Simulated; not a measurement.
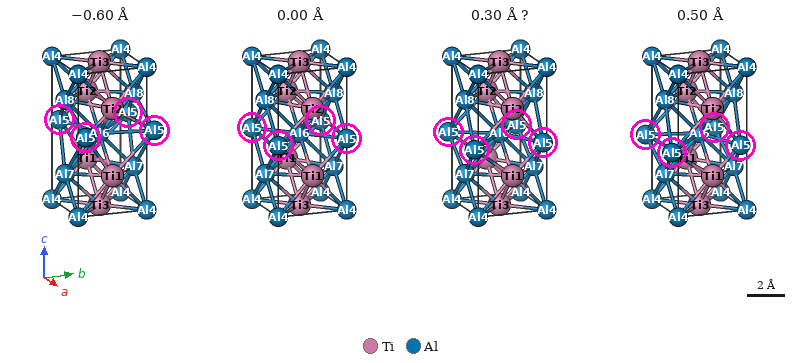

Energy scan for crystalline Ti3Al5 (Pmmm), in which Al5 (one in each cell of 8 atoms) is moved towards the nearest copy of atom 1 (Ti) at 2.756 Å, all else fixed. The picture is a ball-and-stick view of the cell of the calculation, seen slightly off an axis. The ringed atoms are those of the scanned coordinate.

Computed with DFT PBEsol, scalar-relativistic, plane waves, PAW. (plane-wave cutoff 420 eV; k-point mesh 10 × 10 × 6; occupations gaussian; smearing width 0.15 eV; no spin polarisation). Energies (free energies at the smearing named) are counted from the relaxed crystal.

```csv
displacement (Å),ΔE (meV/cell)
−0.60,1804
−0.20,174
0.00,0
0.10,43
0.30,?
0.40,734
0.50,1194
```

### One row is withheld. What is its energy?

A straight line between the two neighbours gives 504 meV/cell. A cubic through the four nearest rows (0.00, 0.10, 0.40, 0.50) gives, with Lagrange weights, (−0.2000)(0) + (0.5000)(43) + (1.0000)(734) + (−0.3000)(1194) = 397 meV/cell. The calculation gives 400 meV/cell, so the cubic is 3 meV/cell too low and the straight line 104 meV/cell too high, as the curve bends upwards here.

The whole profile:

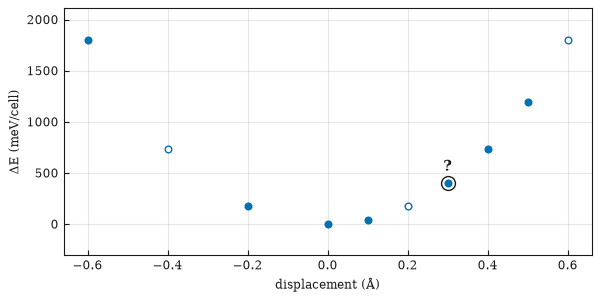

Time and hardware: 7 of the runs behind this (PBEsol single point; inputs of 8 atoms) needed 21 to 49 s of wall time each (median 37 s), on 2 threads of Arm Neoverse V2. Launch command: `dft run input.yaml --threads 2 --pin off --max-ram 5120MiB --backend cpu --events-out ev --progress --plain --runs-dir out`. The hosts were shared, so the times are rough. The program was a development build.
